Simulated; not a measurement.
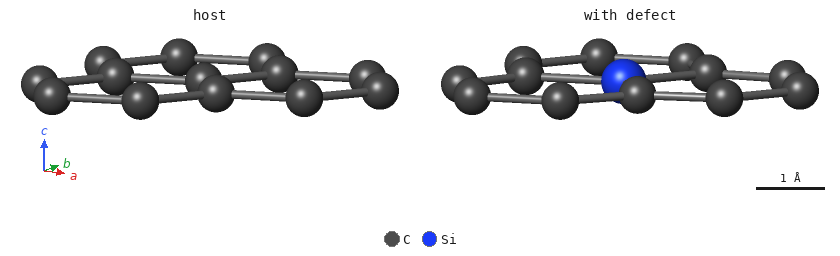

Left: perfect C. Right: the same region with one point defect, after relaxing the atoms in a supercell of 16 sites. A ball-and-stick model of the atoms within 3.7 Å of one point, seen slightly off an axis.

These are results of an electronic-structure code, DFT PBE, scalar-relativistic, plane waves, PAW, not measurements. Settings: plane-wave cutoff 420 eV; k-point mesh 9 × 9 × 5; occupations gaussian; smearing width 0.1 eV; no spin polarisation. The cell is small and the k-mesh coarse, so the numbers are rough. The axes drawn are those of the host's conventional cell.

Q: What kind of defect was made?

A: A carbon atom is replaced by silicon.

The charge state of the cell is 0.

Q: What does the relaxation do around it?

A: In the host the C atom has 3 C at 1.42 Å; the Si atom ends with 3 C at 1.59 Å. Of the host's atoms, a carbon atom moves furthest from its site, by 0.16 Å. Relaxing the atoms from the host's sites lowers the energy by 4.83 eV. At a tolerance of 0.02 Å the relaxed supercell has space group P-6m2.

Limits of the set-up: without a dispersion correction the spacing of layers or molecules that only dispersion holds together is unreliable.

Wall times with 16 atoms in the input, where recorded: PBE single point, 7.5 s on 4 threads of Arm Neoverse V1; PBE relaxation, 46 s on 4 threads of Intel Xeon at 2.7 GHz. Each time covers all that its run computed. The machines were shared, so the times are rough. The program was a development build.
